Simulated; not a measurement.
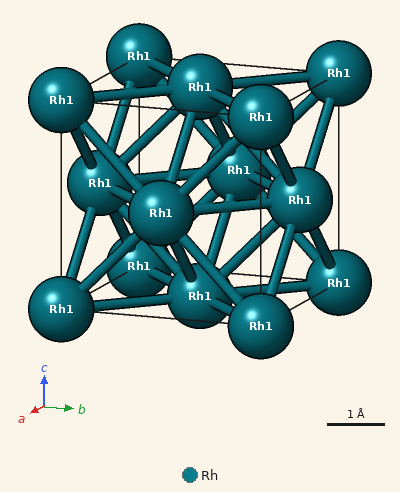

Fig. 1: The input geometry of run 1 (ball-and-stick view of the cell 4 times as large as that of the calculation, set on its symmetry axes, seen slightly off an axis; atoms are numbered from 1 in the order of the input). An atom can appear more than once, as a periodic image. Near neighbours in the periodic cell (some may lie outside the picture): Rh has 12 Rh at 2.68 Å.

# Two runs on Rh

System: Rh (Fm-3m, 1 atom in the cell).
Method of run 1: Kohn-Sham DFT of a periodic cell, r2SCAN with D3(BJ)-ATM, built-in PAW, no spin polarisation.

The structure derives from an entry of the Crystallography Open Database. Text and figures count atoms from 1; the logs count them from 0 in places.

**The input, run 1**
```yaml
crystal:
  lattice:
    - [0.0, 1.89785, 1.89785]
    - [1.89785, 0.0, 1.89785]
    - [1.89785, 1.89785, 0.0]
  atoms:
    - { symbol: Rh, position: [0.0, 0.0, 0.0] }
hamiltonian:
  xc: r2scan
  pseudopotentials: { kind: paw }
  dispersion: d3bjatm
kpoints:
  mp_grid: { grid: [12, 12, 12] }
scf:
  occupations: { method: fermi_dirac, width: 0.05 }
output:
  forces: true
  stress: true
  eigenvalues: true
  write_density: true
  write_potential: true
  elf: true
  volumetric_format: npy
relax:
  f_tol: 0.01
  max_steps: 40
  cell: { stress_tol: 0.05 }
```

Launched with:
```bash
dft run input.yaml --threads 2 --pin off --max-ram 5632MiB --backend cpu --events-out ev --progress --plain --runs-dir out
```

Hardware: 2 threads of Arm Neoverse V1, 112 GiB of memory available, shared host.

**Output, shortened to warnings, some set-up lines, iterations and results (run 1)**
```
Basis set: ecut = 500 eV, 331 PW (Γ), exchange–correlation on 80×80×80 points (64 copies of the dense FFT grid, shifted against one another)
Symmetry: 48 space group operations
k-points: 72 of 1728
Initial density: superposition of atomic densities (neutral atoms: chi_scale 0, normalization atom), corrected by the library's trained network
[...]
SCF iter   1: F=—  HF=-6415.493786 eV  |F-HF|=—  |Δ(HF+E_count)|=         —  Δρ=9.78e-3  dr2=3.28e-3  dr2_τ=9.83e-3  ethr=1.77e-3  ⟨swp⟩=5.6  Hψ=5347  notcnv=0
SCF iter   2: F=—  HF=-6415.504742 eV  |F-HF|=—  |Δ(HF+E_count)|=   1.10e-2  Δρ=5.10e-3  dr2=1.17e-3  dr2_τ=1.39e-4  ethr=1.93e-5  ⟨swp⟩=2.0  Hψ=2159  notcnv=0
SCF iter   3: F=—  HF=-6415.505185 eV  |F-HF|=—  |Δ(HF+E_count)|=   4.43e-4  Δρ=2.16e-3  dr2=5.61e-4  dr2_τ=6.43e-5  ethr=6.90e-6  ⟨swp⟩=2.1  Hψ=1560  notcnv=0
SCF iter   4: F=—  HF=-6415.505022 eV  |F-HF|=—  |Δ(HF+E_count)|=   1.63e-4  Δρ=3.17e-4  dr2=5.48e-6  dr2_τ=3.09e-6  ethr=3.30e-6  ⟨swp⟩=2.4  Hψ=1394  notcnv=0
SCF iter   5: F=—  HF=-6415.505024 eV  |F-HF|=—  |Δ(HF+E_count)|=   2.63e-6  Δρ=8.09e-5  dr2=1.34e-7  dr2_τ=7.00e-8  ethr=3.22e-8  ⟨swp⟩=2.0  Hψ=1370  notcnv=0
[... 20 lines ...]
SCF iter   2: F=—  HF=-6415.505154 eV  |F-HF|=—  |Δ(HF+E_count)|=   2.04e-6  Δρ=5.29e-6  dr2=1.88e-9  dr2_τ=1.22e-9  ethr=1.58e-10  ⟨swp⟩=2.3  Hψ=1498  notcnv=0
SCF iter   3: F=—  HF=-6415.505154 eV  |F-HF|=—  |Δ(HF+E_count)|=  1.57e-10  Δρ=2.16e-6  dr2=1.25e-10  dr2_τ=9.12e-11  ethr=1.10e-11  ⟨swp⟩=2.2  Hψ=1322  notcnv=0
SCF iter   4: F=-6415.505154 eV  HF=-6415.505154 eV  |F-HF|=5.46e-12  |Δ(HF+E_count)|=  1.37e-10  Δρ=2.93e-7  dr2=8.02e-12  dr2_τ=3.46e-12  ethr=1.00e-12  ⟨swp⟩=5.9  Hψ=3948  …
SCF 4 converged in 4 iterations: F = -6415.505154 eV  dr2 = 8.02e-12
relax step   4: F+E_penalty+E_count = -6415.50515396 eV  Δ(F+E_penalty+E_count) = +9.941e-6 eV  max|allowed force component| = 0.000e0 eV/Å  Δτ_max = 0.0000 Å  P = -0.006 GPa …
basis re-selected at this cell: Δ(F+E_penalty+E_count) = +9.941e-6 eV, ΔP = -0.001 GPa vs the last step (what re-selecting the basis moved, of the pressure what is left beyond the Pulay correction that the steps carried, after the strain that the cell walked since its last selection, with what the …
SCF converged after 4 iterations
Free energy (F): -6415.505154 eV
Harris-Foulkes:  -6415.505154 eV  (|F-HF|=5.46e-12)
Internal energy: -6415.496834 eV  (E = F + TS)
E sigma→0 (E₀):  -6415.500994 eV
Entropy (-TS):   -0.008320 eV (-8.320 meV/atom)
Fermi energy:    22.468847 eV
--- Per-component energies (eV) ---
  E_band       = -98.997184
  E_kinetic    = 573.336576
  E_local      = -1552.739648  (includes V_loc(G=0)·N_el)
  E_nonlocal   = 355.208246
  E_hartree    = 546.435172
  E_xc         = -216.938549
  E_vxc        = -314.324609  (∫ρ·V_xc dr)
  E_paw        = -3604.142682  (= ΣΔE_a)
  E_vpaw       = -274.611980  (= ΣTr[D̂ρ^β])
  E_aug_tail   = 0.000673  (compensation charges beyond the density's cutoff)
  E_vtau       = 21.263085  (kinetic-family band-sum trace: ∫τ·v_τ [+ j·A + Jᵃ·Aᵃ] dr)
  E_ewald      = -2516.059453
  E_disp       = -0.227209  (pairwise vdW)
  E_core_change = -0.369959  (= ΣΔE_core)
  E_smearing   = -0.008320  (= −TS)
  E_closure    = 0.000000  (closes the sum)
  Σ components = -6415.505154   (vs F -6415.505154, Δ=0.00e0)
--- Forces (eV/Å), atoms counted from 1 ---
  atom   1  Rh    -0.00000000     0.00000000     0.00000000
  max |Σ_I F_I| component: 4.52e-32 eV/Å
--- Stress (GPa, compression-positive) ---
       -0.006225      -0.000000      -0.000000
       -0.000000      -0.006225      -0.000000
       -0.000000       0.000000      -0.006225
  P = ⅓ Tr σ = -0.0062 GPa (-0.062 kbar)
--- Relaxed structure (3 steps of the walk, 3 accepted, 1 SCFs on fresh bases) ---
  F+E_penalty+E_count = -6415.50515396 eV   max|allowed force component| = 0.000e0 eV/Å   (the final SCF, on the basis selected at the relaxed cell)
  cell:  # Å, volume = 13.6275 Å³
    - [-4.406700656574545e-34, 1.8958109512272037, 1.8958109512272037]
    - [1.8958109512272037, -1.9107645123358462e-34, 1.8958109512272037]
    - [1.8958109512272037, 1.8958109512272037, -1.7316303393043604e-34]
  atoms:
    - { symbol: Rh, position: [0.0, 0.0, 0.0] }
```

Run 2 used a changed input.

**The two runs side by side**

```tsv
quantity	run 1	run 2
outcome	converged	converged
free energy per atom (eV)	−6415.5052	−6415.5613
energy per atom, smearing taken to zero (eV)	−6415.5010	−6415.5572
gap on the mesh (eV)	0.00	0.00
pressure (GPa)	−0.01	−0.02
volume per atom (Å³)	13.63	13.59
largest force (eV/Å)	0.000	0.000
SCF iterations	22	24
irreducible k-points	72	72
wall time (shared host)	5.1 s	5.2 s
```

What was changed in the input?

The change (lines with − go, lines with + come):
```diff
-  dispersion: d3bjatm
+  dispersion: d4
```

The total energies belong to different models, so their difference says nothing on which is more stable or more accurate. The volume per atom goes from 13.63 to 13.59 Å³. The SCF takes 24 iterations over all geometry steps against 22.

**Output, shortened to warnings, some set-up lines, iterations and results (run 2)**
```
Basis set: ecut = 500 eV, 331 PW (Γ), exchange–correlation on 80×80×80 points (64 copies of the dense FFT grid, shifted against one another)
Symmetry: 48 space group operations
k-points: 72 of 1728
Initial density: superposition of atomic densities (neutral atoms: chi_scale 0, normalization atom), corrected by the library's trained network
[...]
SCF iter   1: F=—  HF=-6415.549588 eV  |F-HF|=—  |Δ(HF+E_count)|=         —  Δρ=9.78e-3  dr2=3.28e-3  dr2_τ=9.83e-3  ethr=1.77e-3  ⟨swp⟩=5.6  Hψ=5347  notcnv=0
SCF iter   2: F=—  HF=-6415.560544 eV  |F-HF|=—  |Δ(HF+E_count)|=   1.10e-2  Δρ=5.10e-3  dr2=1.17e-3  dr2_τ=1.39e-4  ethr=1.93e-5  ⟨swp⟩=2.0  Hψ=2159  notcnv=0
SCF iter   3: F=—  HF=-6415.560987 eV  |F-HF|=—  |Δ(HF+E_count)|=   4.43e-4  Δρ=2.16e-3  dr2=5.61e-4  dr2_τ=6.43e-5  ethr=6.90e-6  ⟨swp⟩=2.1  Hψ=1560  notcnv=0
SCF iter   4: F=—  HF=-6415.560824 eV  |F-HF|=—  |Δ(HF+E_count)|=   1.63e-4  Δρ=3.17e-4  dr2=5.48e-6  dr2_τ=3.09e-6  ethr=3.30e-6  ⟨swp⟩=2.4  Hψ=1394  notcnv=0
SCF iter   5: F=—  HF=-6415.560827 eV  |F-HF|=—  |Δ(HF+E_count)|=   2.63e-6  Δρ=8.09e-5  dr2=1.34e-7  dr2_τ=7.00e-8  ethr=3.22e-8  ⟨swp⟩=2.0  Hψ=1370  notcnv=0
[... 22 lines ...]
SCF iter   3: F=—  HF=-6415.561334 eV  |F-HF|=—  |Δ(HF+E_count)|=  6.63e-10  Δρ=4.01e-6  dr2=4.69e-10  dr2_τ=3.07e-10  ethr=4.11e-11  ⟨swp⟩=2.3  Hψ=1347  notcnv=0
SCF iter   4: F=—  HF=-6415.561334 eV  |F-HF|=—  |Δ(HF+E_count)|=  4.44e-10  Δρ=5.22e-7  dr2=2.72e-11  dr2_τ=1.01e-11  ethr=2.76e-12  ⟨swp⟩=2.3  Hψ=1462  notcnv=0
SCF iter   5: F=-6415.561334 eV  HF=-6415.561334 eV  |F-HF|=1.82e-12  |Δ(HF+E_count)|=  5.46e-12  Δρ=1.81e-7  dr2=2.97e-12  dr2_τ=6.23e-13  ethr=1.00e-12  ⟨swp⟩=5.0  Hψ=3494  …
SCF 4 converged in 5 iterations: F = -6415.561334 eV  dr2 = 2.97e-12
relax step   4: F+E_penalty+E_count = -6415.56133356 eV  Δ(F+E_penalty+E_count) = +1.687e-5 eV  max|allowed force component| = 0.000e0 eV/Å  Δτ_max = 0.0000 Å  P = -0.023 GPa …
basis re-selected at this cell: Δ(F+E_penalty+E_count) = +1.687e-5 eV, ΔP = -0.003 GPa vs the last step (what re-selecting the basis moved, of the pressure what is left beyond the Pulay correction that the steps carried, after the strain that the cell walked since its last selection, with what the …
SCF converged after 5 iterations
Free energy (F): -6415.561334 eV
Harris-Foulkes:  -6415.561334 eV  (|F-HF|=1.82e-12)
Internal energy: -6415.553074 eV  (E = F + TS)
E sigma→0 (E₀):  -6415.557204 eV
Entropy (-TS):   -0.008260 eV (-8.260 meV/atom)
Fermi energy:    22.559152 eV
--- Per-component energies (eV) ---
  E_band       = -97.676629
  E_kinetic    = 573.449746
  E_local      = -1548.942497  (includes V_loc(G=0)·N_el)
  E_nonlocal   = 355.206648
  E_hartree    = 545.175363
  E_xc         = -216.983448
  E_vxc        = -314.391505  (∫ρ·V_xc dr)
  E_paw        = -3604.147029  (= ΣΔE_a)
  E_vpaw       = -274.616933  (= ΣTr[D̂ρ^β])
  E_aug_tail   = 0.000662  (compensation charges beyond the density's cutoff)
  E_vtau       = 21.266448  (kinetic-family band-sum trace: ∫τ·v_τ [+ j·A + Jᵃ·Aᵃ] dr)
  E_ewald      = -2518.658595
  E_disp       = -0.283963  (pairwise vdW)
  E_core_change = -0.369959  (= ΣΔE_core)
  E_smearing   = -0.008260  (= −TS)
  E_closure    = 0.000000  (closes the sum)
  Σ components = -6415.561334   (vs F -6415.561334, Δ=0.00e0)
--- Forces (eV/Å), atoms counted from 1 ---
  atom   1  Rh    -0.00000000     0.00000000     0.00000000
  max |Σ_I F_I| component: 5.75e-32 eV/Å
--- Stress (GPa, compression-positive) ---
       -0.022966      -0.000000      -0.000000
       -0.000000      -0.022966      -0.000000
       -0.000000      -0.000000      -0.022966
  P = ⅓ Tr σ = -0.0230 GPa (-0.230 kbar)
--- Relaxed structure (3 steps of the walk, 3 accepted, 1 SCFs on fresh bases) ---
  F+E_penalty+E_count = -6415.56133356 eV   max|allowed force component| = 0.000e0 eV/Å   (the final SCF, on the basis selected at the relaxed cell)
  cell:  # Å, volume = 13.5853 Å³
    - [8.399402335476323e-35, 1.8938545595825913, 1.8938545595825913]
    - [1.8938545595825913, 2.5476860164477946e-34, 1.8938545595825913]
    - [1.8938545595825913, 1.8938545595825913, -8.160556771434344e-35]
  atoms:
    - { symbol: Rh, position: [0.0, 0.0, 0.0] }
```
